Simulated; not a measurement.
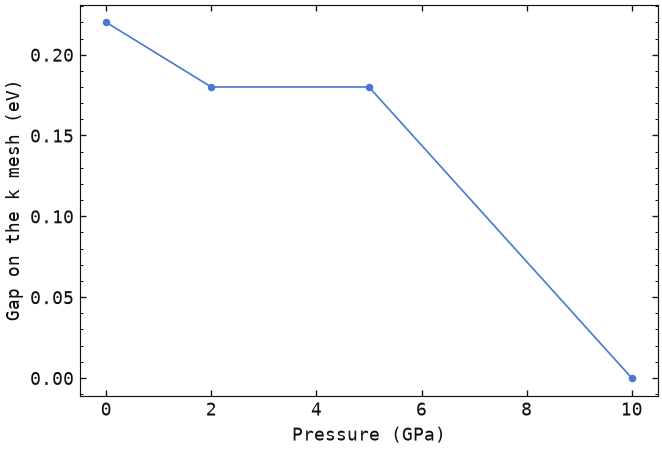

Smallest gap on the k mesh.

System: Bi$_{2}$Te$_{3}$, space group R-3m, 5 atoms in the primitive cell; at the first pressure, a = 4.381 Å, c = 30.301 Å (hexagonal axes). Cell and atoms are relaxed at each pressure. Method: PBEsol, built-in PAW, no spin polarisation, no spin-orbit coupling, 7×7×7 k mesh, 420 eV cutoff, Fermi-Dirac smearing of 0.05 eV.

**How does the gap change along the series?**

The gap falls from 0.22 eV at 0 GPa to 0.18 eV at 5 GPa and closes on the mesh between 5 GPa and 10 GPa.

```
pressure  gap (eV)  volume (Å³/atom)
   0 GPa      0.22             33.58
   2 GPa      0.18             32.05
   5 GPa      0.18             30.47
  10 GPa      none             28.55
```

The PAW data sets were made with another functional. With spin-orbit coupling the bands at Γ invert, which makes this a topological insulator. Spin-orbit coupling is left out, which matters for Bi and Te. Odd divisions of the mesh miss points on the zone boundary, where band edges often lie, so the gap on the mesh can be too wide.

Timing: 4 timed runs behind this (PBEsol cell relaxation; inputs of 5 atoms) took 75 s to 2.5 min of wall time each, on 2 threads of Intel Xeon at 2.5 GHz (Skylake/Cascade Lake). The hosts were shared, and the program was a development build.
